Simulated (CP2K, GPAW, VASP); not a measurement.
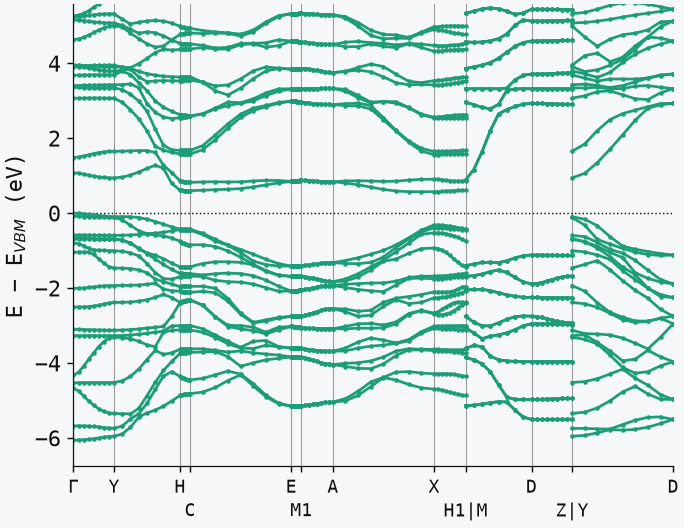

Band structure. Energies are counted from the top of the valence band.

Question: Which of these calculations gave it?
A. ZrSe₃, space group P2_1/m (No. 11), 8 atoms in the cell (a = 5.41 Å, b = 3.75 Å, c = 9.44 Å, α = 90.00°, β = 97.48°, γ = 90.00°); SCAN
B. zincblende SiC, space group F-43m, 2 atoms in the primitive cell (cubic a = 4.358 Å); HSE03
C. diamond-type Ge, space group Fd-3m (No. 227), 2 atoms in the primitive cell (cubic a = 5.658 Å); LDA+SOC

Answer: A. The bands leave a gap. The gap along this path is 0.57 eV and indirect, from the valence-band top at Γ to the conduction-band bottom at X; the smallest direct gap is 0.89 eV, at X. At C the lowest conduction band lies only 0.03 eV higher. At Y the top valence band lies only 0.09 eV lower. The top valence level at Γ is a single band, not degenerate (spin aside). The next level lies only 0.08 eV lower. The top valence band spans 1.4 eV and the lowest conduction band 2.4 eV.

Level of theory: SCAN, POTENTIAL_UZH Zr GTH-SCAN-q12, Se GTH-SCAN-q6; TZVP-MOLOPT-SCAN-GTH basis, no spin polarisation, no spin-orbit coupling, 5×7×3 k mesh, Fermi-Dirac smearing of 0.01 eV; code CP2K.

The basis of atomic orbitals isn't converged, which shifts gaps and empty levels. Spin-orbit coupling is left out, which matters for Se. LDA, GGA and most meta-GGA functionals understate gaps. In reduced coordinates of the cell that was run, Y is (0, 0, 0.5), H is (−0.471, 0, 0.607), C is (−0.5, 0, 0.5), E is (−0.5, 0.5, 0.5), M1 is (−0.529, 0.5, 0.393), A is (−0.5, 0.5, 0), X is (−0.5, 0, 0), H1 is (−0.529, 0, 0.393), M is (−0.471, 0.5, 0.607), D is (0, 0.5, 0.5) and Z is (0, 0.5, 0).

Wall time: LDA band structure with spin-orbit coupling in GPAW (2 atoms), 5.6 min on one thread of Intel Xeon 6975P-C (Granite Rapids). The hosts were shared, so the times are rough.
